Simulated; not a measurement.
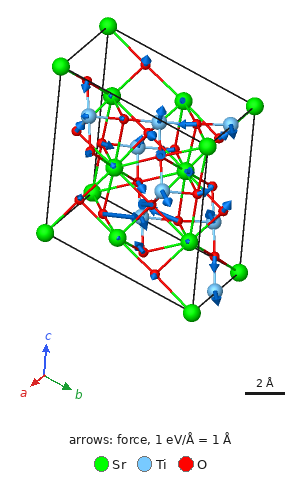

Starting geometry of a crystal of SrTiO₃ (set up in P1) with the computed forces as blue arrows. A ball-and-stick model of the cell of the calculation, seen slightly off an axis.

Computed with DFT PBE, scalar-relativistic, plane waves, PAW.

Input
```yaml
crystal:
  lattice:
    - [-3.936435135, 3.936435135, -3.936435135]
    - [-3.936435135, 0.0, 7.8728702699]
    - [7.8728702699, 3.936435135, 0.0]
  atoms:
    - { symbol: Sr, position: [0.4385745112, 0.7122978982, 0.5758954855] }
    - { symbol: Sr, position: [0.2827572008, 0.1448043146, 0.7157188345] }
    - { symbol: Sr, position: [0.5681299616, 0.2839848787, 0.4218139022] }
    - { symbol: Sr, position: [0.1536754974, 0.5756077312, 0.8615322197] }
    - { symbol: Sr, position: [0.0003740005, -0.0025785296, -0.0034828627] }
    - { symbol: Sr, position: [0.8570349157, 0.4291602732, 0.1406780556] }
    - { symbol: Sr, position: [0.7268560862, 0.8604329239, 0.291263705] }
    - { symbol: Ti, position: [0.9298664433, 0.7111838939, 0.5738385264] }
    - { symbol: Ti, position: [0.7850838876, 0.1473748964, 0.7180470834] }
    - { symbol: Ti, position: [0.0645429493, 0.2809003712, 0.4224943504] }
    - { symbol: Ti, position: [0.6407505817, 0.567947539, 0.8493182886] }
    - { symbol: Ti, position: [0.4984606665, 0.9931548874, 0.0036846917] }
    - { symbol: Ti, position: [0.3654885695, 0.4323366235, 0.1483163581] }
    - { symbol: Ti, position: [0.2248405742, 0.864215038, 0.292151901] }
    - { symbol: O, position: [0.6512651468, 0.5714238929, 0.3574931862] }
    - { symbol: O, position: [0.5030033561, 0.9986412228, 0.4885312048] }
    - { symbol: O, position: [0.7897240353, 0.140003691, 0.2127644362] }
    - { symbol: O, position: [0.3453339763, 0.4205718913, 0.6424329956] }
    - { symbol: O, position: [0.2116570948, 0.8451981852, 0.7821771141] }
    - { symbol: O, position: [0.0704330988, 0.2834057524, 0.9194303523] }
    - { symbol: O, position: [0.9174763916, 0.7104317736, 0.0710158561] }
    - { symbol: O, position: [0.8449624031, 0.9169964773, 0.6350748694] }
    - { symbol: O, position: [0.7083182111, 0.3563457023, 0.7818537608] }
    - { symbol: O, position: [0.0129708185, 0.5081388466, 0.5054235106] }
    - { symbol: O, position: [0.5781565077, 0.7939689479, 0.9314050745] }
    - { symbol: O, position: [0.4354020563, 0.2015569232, 0.0725066996] }
    - { symbol: O, position: [0.2953335393, 0.6525613616, 0.2139223043] }
    - { symbol: O, position: [0.1419316418, 0.0676066865, 0.3615652462] }
    - { symbol: O, position: [0.7893583796, 0.6384165415, 0.7141918834] }
    - { symbol: O, position: [0.6355181503, 0.0739154263, 0.8571208363] }
    - { symbol: O, position: [0.929362476, 0.2201993329, 0.5763189556] }
    - { symbol: O, position: [0.5060688453, 0.5071957332, 0.0055236803] }
    - { symbol: O, position: [0.3507150726, 0.9277501315, 0.1449870914] }
    - { symbol: O, position: [0.2023251196, 0.3432714624, 0.2744205749] }
    - { symbol: O, position: [0.0722409115, 0.7908088095, 0.4334136445] }
basis:
  ecutwfc: 420
  xc_grid: 2
kpoints:
  mp_grid: { grid: [3, 3, 3], shift: [0.0, 0.0, 0.0] }
hamiltonian:
  xc: pbe
scf:
  occupations: { method: gaussian, width: 0.02 }
output:
  forces: true
  stress: false
  eigenvalues: true
relax:
  adjacent_minimum: "off"
  f_tol: 0.03
  max_steps: 25
```

Command:
```bash
dft run input.yaml --threads 8 --pin off --max-ram 16384MiB --backend cpu --events-out ev --progress --plain --runs-dir out
```

What follows when this structure is relaxed?

It isn't relaxed: the largest force vector, on O26, is 2.16 eV/Å. The final displacements follow the starting forces only in part (cosine between the two patterns 0.56). The energy falls by 22.8 meV per atom in 4 accepted moves (5 points after the start). The largest force component goes from 2.2 to 0.0069 eV/Å. 1 step only repeated the SCF at the same geometry. The largest moves, 0.15 Å, are those of Ti12 and O27. Ti12 goes along [2 3 0]. Largest moves by element: Ti 0.15 Å, O 0.14 Å, Sr 0.09 Å. The cell doesn't change. Near-neighbour distances that change, for instance: Sr1–O16 2.879 → 2.694 Å, Sr3–O24 2.869 → 2.693 Å, Sr6–O27 2.858 → 2.693 Å, Ti12–O25 1.885 → 2.045 Å. Among the angles between lasting bonds that change: O25–Ti12–O33 95.0° → 85.7°, Sr1–O24–Ti8 94.0° → 85.7°, Sr3–O24–Ti10 86.4° → 94.6°. The space group (tolerance 0.01 Å) goes from P1 (No. 1) to R3m (No. 160).

The PBE relaxation behind this (35 atoms in its input) needed 54 s (wall time) on 8 threads of Intel Xeon 6975P-C (Granite Rapids), with a peak memory of 3.3 GiB. The host was shared, and the program was a development build.
